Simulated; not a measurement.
**Nb2N: density, localisation and related maps**

Input file:

```
crystal:
  lattice:
    - [5.33466798, 0.0, 0.0]
    - [-2.66733399, 4.6199579914, 0.0]
    - [0.0, 0.0, 5.0121240201]
  atoms:
    - { symbol: Nb, position: [0.0, 0.3341668, 0.75229846] }
    - { symbol: Nb, position: [0.3341668, 0.0, 0.75229846] }
    - { symbol: Nb, position: [0.6658332, 0.6658332, 0.75229846] }
    - { symbol: Nb, position: [0.0, 0.6658332, 0.24770154] }
    - { symbol: Nb, position: [0.6658332, 0.0, 0.24770154] }
    - { symbol: Nb, position: [0.3341668, 0.3341668, 0.24770154] }
    - { symbol: "N", position: [0.6666666667, 0.3333333333, 0.5] }
    - { symbol: "N", position: [0.3333333333, 0.6666666667, 0.5] }
    - { symbol: "N", position: [0.0, 0.0, 0.0] }
basis:
  ecutwfc: 700
kpoints:
  mp_grid: { grid: [12, 12, 8] }
hamiltonian:
  xc: pbe
scf:
  occupations: { method: gaussian, width: 0.1 }
output:
  forces: true
  stress: true
  eigenvalues: true
  write_density: true
  write_potential: true
  elf: true
  volumetric_format: npy
```

Command:

```sh
dft run input.yaml --threads 2 --pin off --max-ram 5120MiB --backend cpu --events-out ev --progress --plain --runs-dir out
```

Below, planes, directions and counts refer to the conventional cell (a = 5.33 Å, b = 5.33 Å, c = 5.01 Å, α = 90.00°, β = 90.00°, γ = 120.00°).

Space group P-31m; a cell that goes back to a database of computed crystals (as listed there, or changed since), not necessarily the ambient phase; computed pressure about −3 GPa in this cell; computed without spin polarisation.

Level of theory: DFT PBE, scalar-relativistic, plane waves, PAW.

In a PAW calculation such maps are meaningful between the atoms, not at the nuclei.

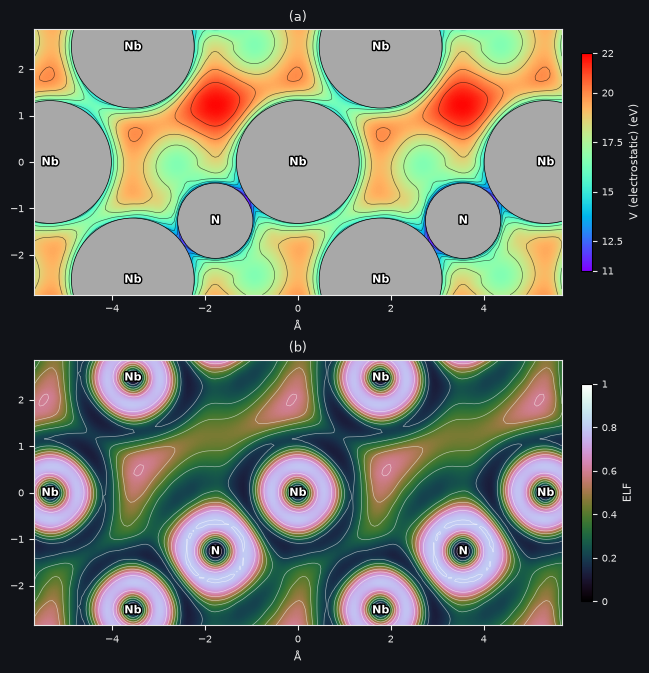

Figure 1. (a) electrostatic potential energy of an electron; (b) ELF on the (010) plane of the conventional cell. Grey discs cover the atomic cores in the potential map.

> What do the fields say about this system?

- The plane passes through Nb and N nuclei.
- Nb–N (2.18 Å): the ELF peaks at about 0.80 in the valence shell of N, 0.6 Å from its nucleus, and drops to about 0.20 between the two atoms; no localised pair shows between them.
- The features right at Nb lie inside the PAW spheres, where the map follows smoothed inner orbitals and isn't to be read closely.
- Outside the cores the potential energy rises away from the atoms and is highest about 2.2 Å from the nearest atoms; its zero is arbitrary.

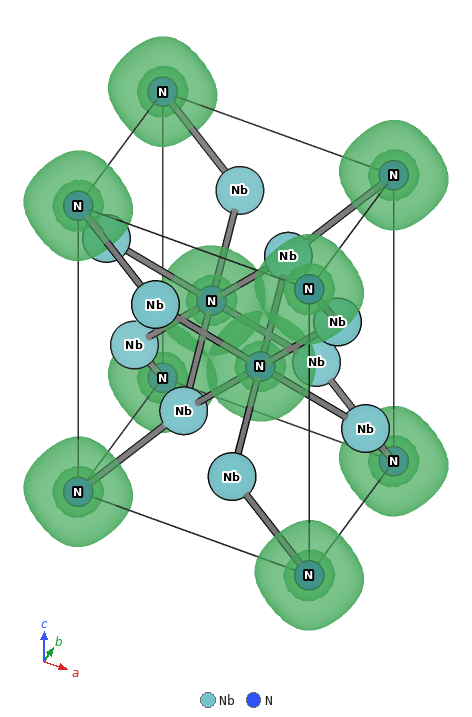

Figure 2. Isosurface of the ELF at 0.65 (green), seen at an oblique angle. Core shells and regions of very low density are left out. Sticks mark near contacts.

> Where are the electrons localised?

The ELF exceeds this value in three regions wrapped around N (the valence shell of each), counted in one cell of 9 atoms. Regions shared between cells count once. Profiles from the grid: Nb–N (2.17 Å): the ELF peaks at about 0.80 in the valence shell of N, 0.7 Å from its nucleus, and drops to about 0.20 between the two atoms (no shared electron pair shows on this line).

> Does the calculation make it a metal, or give it a gap?

It has no gap at the Fermi level in this calculation; for some compounds with open d or f shells that is a failure of the functional, or of the magnetic order tried, and not a property.

Timing: the PBE single point behind this (9 atoms in its input) took 1.9 min of wall time on 2 threads of Intel Xeon at 2.5 GHz (Skylake/Cascade Lake), with a peak memory of 1.4 GiB. The host was shared, so the time is rough. The program was a development build.
